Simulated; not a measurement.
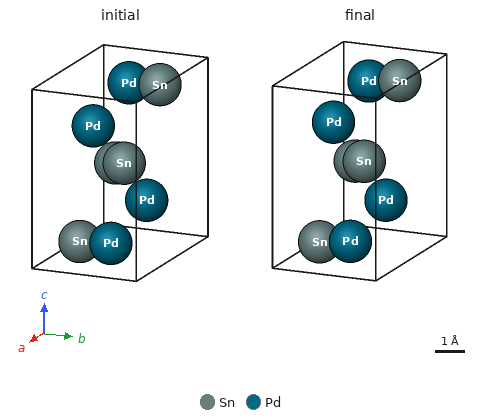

The structure of solid SnPd (set up in Pnma) before (left) and after (right) a relaxation, at one scale.

The picture is a spheres-only view of the cell of the calculation, seen slightly off an axis.

Case: volume × 1.10, shape and atoms relaxed.

Method: DFT PBEsol, scalar-relativistic, plane waves, PAW.

Input file:
```yaml
crystal:
  lattice:
    - [6.2684883472, 0.0, 0.0]
    - [0.0, 4.0376767591, 0.0]
    - [0.0, 0.0, 6.5923191695]
  atoms:
    - { symbol: Sn, position: [0.8054841906, 0.75, 0.5930545412] }
    - { symbol: Sn, position: [0.1945158094, 0.25, 0.4069454588] }
    - { symbol: Sn, position: [0.6945158094, 0.25, 0.0930545412] }
    - { symbol: Sn, position: [0.3054841906, 0.75, 0.9069454588] }
    - { symbol: Pd, position: [0.9918543832, 0.75, 0.1920707214] }
    - { symbol: Pd, position: [0.0081456168, 0.25, 0.8079292786] }
    - { symbol: Pd, position: [0.5081456168, 0.25, 0.6920707214] }
    - { symbol: Pd, position: [0.4918543832, 0.75, 0.3079292786] }
basis:
  ecutwfc: 420
kpoints:
  mp_grid: { grid: [6, 10, 6] }
hamiltonian:
  xc: pbesol
scf:
  occupations: { method: gaussian, width: 0.1 }
output:
  forces: true
  stress: true
  eigenvalues: true
relax:
  adjacent_minimum: "off"
  f_tol: 0.01
  max_steps: 30
  cell: { stress_tol: 0.1, fix: [volume] }
```

Run as
```bash
dft run input.yaml --threads 2 --pin off --max-ram 5120MiB --backend cpu --events-out ev --progress --plain --runs-dir out
```

Q: Describe what moved and what it gained.

A: The run was cut off at its time limit before it had confirmed the relaxation, so the last structure need not be the relaxed one. The energy falls by 1.4 meV per atom in 3 geometry steps. Largest force component: 0.07 eV/Å at the start, 0.019 eV/Å at the end. Pressure: −8.84 GPa at the start and −8.24 GPa at the end. The largest moves relative to the cell, 0.044 Å, are those of Sn1, Sn2, Sn3 and Sn4. Sn2 goes along [2 0 1]. Largest moves by element: Sn 0.044 Å, Pd 0.042 Å. The drawn cell changes at constant volume: a 6.268 → 6.221 Å (−0.8 %), b 4.038 → 3.995 Å (−1.0 %), c 6.592 → 6.713 Å (+1.8 %). Some distances before and after: Sn1–Pd7 2.824 → 2.804 Å, Sn1–Pd8 2.720 → 2.707 Å, Sn1–Pd5 2.890 → 2.895 Å, Sn1–Pd6 2.774 → 2.770 Å. Bond angles that change, for instance: Pd5–Sn3–Pd6 71.5° → 74.2°, Sn3–Pd6–Sn4 108.5° → 105.8°, Sn2–Pd6–Sn3 157.6° → 160.2°. The space group stays Pnma (No. 62). Cost: 5.1 min on 2 threads of Intel(R) Xeon(R) Processor @ 2.50GHz (Skylake/Cascade Lake), with other jobs on the host, peak memory 1.1 GiB.
